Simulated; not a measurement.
System: Ti, space group P6_3/mmc (No. 194).

The given structure:
```xyz
2
Lattice="2.9004 0.0000 0.0000 -1.4502 2.5119 0.0000 0.0000 0.0000 4.5910" Properties=species:S:1:pos:R:3 pbc="T T T"
Ti    0.0000    1.6746    1.1478
Ti    1.4502    0.8373    3.4432
```

One of the inputs:
```
crystal:
  lattice:
    - [2.8417532848, 0.0, 0.0]
    - [-1.4208766424, 2.4610305359, 0.0]
    - [0.0, 0.0, 4.4995869953]
  atoms:
    - { symbol: Ti, position: [0.3333333333, 0.6666666667, 0.25] }
    - { symbol: Ti, position: [0.6666666667, 0.3333333333, 0.75] }
basis:
  ecutwfc: 420
kpoints:
  mp_grid: { grid: [18, 18, 10] }
hamiltonian:
  xc: pbesol
scf:
  occupations: { method: gaussian, width: 0.1 }
output:
  forces: true
  stress: true
  eigenvalues: true
relax:
  adjacent_minimum: "off"
  f_tol: 0.008
  max_steps: 50
  cell: { stress_tol: 0.08, p_target: 8.0 }
```

Command:
```bash
dft run input.yaml --threads 1 --pin off --max-ram 2560MiB --backend cpu --events-out ev --progress --plain --runs-dir out
```

Calculation: volume, enthalpy and cell of a crystal along a series of hydrostatic pressures at zero temperature, keeping its symmetry; changes are against the given cell; the k mesh follows the cell and the gap; plane waves with PAW datasets, Γ-centred k mesh. Level: PBEsol, no spin polarisation.

```
                        setting     value
                    wave cutoff    420 eV
                    occupations  Gaussian
        k mesh at zero pressure  18×18×10
smearing width at zero pressure    0.1 eV
```

Predict the volume change against applied pressure. The applied pressure takes the values −3, 0, 3, 8, 15, 30, 60 GPa.

The volume change falls from 2.67 % at applied pressure −3 GPa to −26.42 % at 60 GPa. The solid is metallic at every point.

```tsv
applied pressure (GPa)	volume change (%)
-3	2.67
0	0.00
3	-2.36
8	-5.83
15	-9.92
30	-16.79
60	-26.42
```

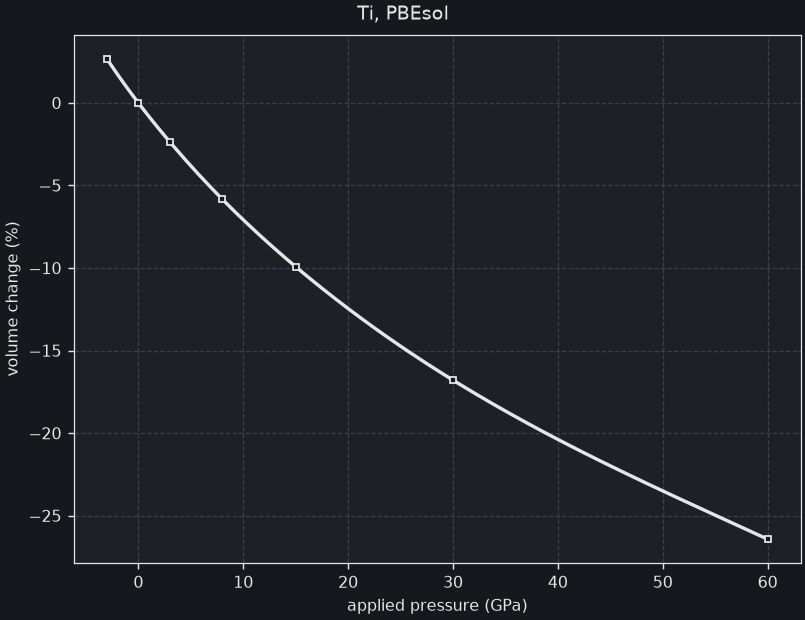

Caveats: far from the equilibrium volume.

Cost: 7 timed runs behind this (inputs of 2 atoms) needed 12 to 20 s of wall time each (median 13 s), on one thread of Intel Xeon 6975P-C (Granite Rapids). For example: PBEsol cell relaxation, 20 s. The hosts were shared with other jobs. The program was a development build.
